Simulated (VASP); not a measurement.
**Energy of Hf along an even scaling of the cell**

System: Hf (Im-3m, 1 atom in the cell).
Method: Kohn-Sham DFT of a periodic cell, PBE, VASP PAW PBE potentials, recommended, no spin polarisation (VASP 6.6.1).

The 7 runs differ only in the geometry, by an even scaling of the cell at fixed fractional positions. The structure derives from an entry of the Crystallography Open Database.

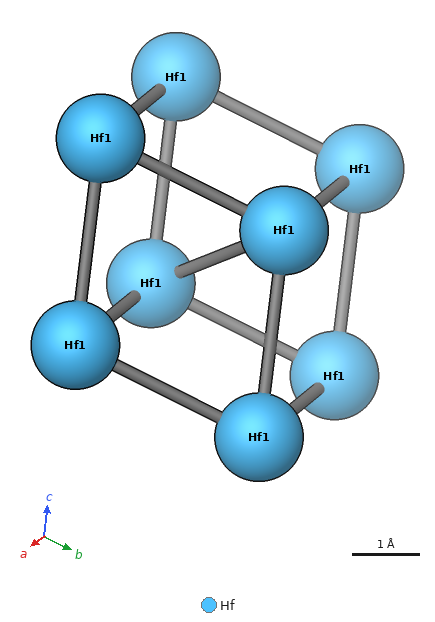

Figure 1. The structure of run 4 (ball-and-stick view of the cell of the calculation, seen slightly off an axis; atoms are numbered from 1 in the order of the input).

### INCAR of run 4
```
SYSTEM = Hf
  ALGO = Normal
  EDIFF = 1E-7
  ENCUT = 520
  GGA = PE
  ISIF = 2
  ISMEAR = -1
  LASPH = .TRUE.
  LCHARG = .FALSE.
  LREAL = .FALSE.
  LWAVE = .FALSE.
  NBANDS = 11
  NELM = 100
  PREC = Accurate
  SIGMA = 0.05
```

### KPOINTS of run 4
```
k-points
0
G
  10 10 10
  0 0 0
```

### POSCAR of run 4
```
Hf
1.0
   -1.8050000000      1.8050000000      1.8050000000
    1.8050000000     -1.8050000000      1.8050000000
    1.8050000000      1.8050000000     -1.8050000000
Hf
1
Direct
    0.0000000000      0.0000000000      0.0000000000
```

Command:
```bash
cat potpaw_PBE.64/Hf_pv/POTCAR > POTCAR
mpirun -np 1 vasp_std > vasp.out
```

Run 6 has the same physical settings and fractional positions; its lattice vectors (Å) are:
```
  -1.828753    1.828753    1.828753
   1.828753   -1.828753    1.828753
   1.828753    1.828753   -1.828753
```

### Results, with one run withheld

| run | volume per atom (Å³) | free energy per atom, from the lowest run given (meV) | pressure (GPa) |
| --- | --- | --- | --- |
| 1 | 22.112 | 0.00 | 0.61 |
| 2 | 22.582 | 1.31 | −1.52 |
| 3 | 23.052 | 8.63 | −3.48 |
| 4 | 23.523 | 21.42 | −5.25 |
| 5 | 23.993 | 39.16 | −6.85 |
| 6 | 24.464 | ? | ? |
| 7 | 24.934 | 87.70 | −9.63 |

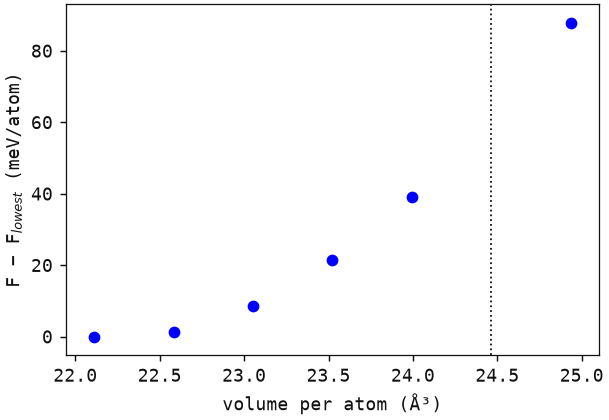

Figure 2. Free energy per atom of the runs given; the dotted line marks run 6.

Fit the runs given and predict run 6.

A cubic polynomial in V^(−2/3) (the Birch–Murnaghan form), fitted to the 6 runs given, misses them by at most 0.01 meV per atom. With x = V^(−2/3) − 0.12246 Å⁻², it reads F = 15.698 − 8099.7 x + 1.0324e+06 x² − 1.4008e+06 x³ (meV per atom). At run 6 it gives 61.41 meV per atom, and the run itself gives 61.40. The slope of the fit gives a pressure −dF/dV of −8.29 GPa there, and the run prints −8.31 GPa. The fit has its minimum at 22.249 Å³ per atom, where V d²F/dV² gives 104 GPa: the bulk modulus at this level, since symmetry fixes the shape and the positions.

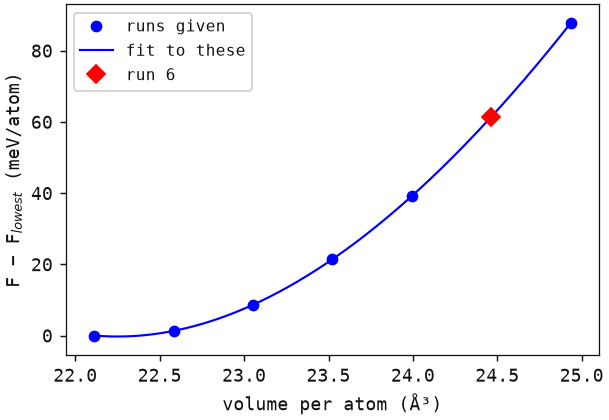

Figure 3. The fit and the withheld run.

### OSZICAR and lines of OUTCAR (run 6)
```
N       E                     dE             d eps       ncg     rms          rms(c)
DAV:   1     0.133535676538E+02    0.13354E+02   -0.58485E+03  1034   0.833E+02
DAV:   2    -0.958216957650E+01   -0.22936E+02   -0.22189E+02  1355   0.155E+02
DAV:   3    -0.101001258473E+02   -0.51796E+00   -0.51235E+00  1264   0.157E+01
DAV:   4    -0.101027387790E+02   -0.26129E-02   -0.26125E-02  1159   0.137E+00
DAV:   5    -0.101027589467E+02   -0.20168E-04   -0.20168E-04  1303   0.104E-01    0.431E+01
DAV:   6    -0.979192646850E+01    0.31083E+00   -0.27701E-01  1112   0.378E+00    0.249E+01
DAV:   7    -0.969707062333E+01    0.94856E-01   -0.37038E-01  1139   0.421E+00    0.106E+00
DAV:   8    -0.969169555225E+01    0.53751E-02   -0.26474E-02  1136   0.119E+00    0.506E-01
DAV:   9    -0.969161988451E+01    0.75668E-04   -0.51001E-04  1250   0.199E-01    0.543E-02
DAV:  10    -0.969162701490E+01   -0.71304E-05   -0.50425E-05  1221   0.511E-02    0.301E-02
DAV:  11    -0.969162696851E+01    0.46394E-07   -0.45409E-06  1254   0.156E-02    0.104E-03
DAV:  12    -0.969162688837E+01    0.80137E-07   -0.70000E-08   827   0.234E-03
   1 F= -.96916269E+01 E0= -.96831185E+01  d E =-.170169E-01
[... from OUTCAR:]
  free energy    TOTEN  =        -9.69162689 eV
  energy without entropy =       -9.67461003  energy(sigma->0) =       -9.68311846
 E-fermi :   3.9942     XC(G=0): -10.8859     alpha+bet :-10.9074
  free  energy   TOTEN  =        -9.6916268884 eV
  energy  without entropy=       -9.6746100312  energy(sigma->0) =       -9.68311846
```

Notes: Spin–orbit coupling is left out, which matters for Hf.

Wall-clock times: PBE single point, 5.4 s; PBE equation of state (6 runs), 7.9 to 12 s each. They ran on one MPI rank of Intel Xeon Platinum 8488C (Sapphire Rapids). Each time covers all that its run computed. The hosts were shared with other jobs.
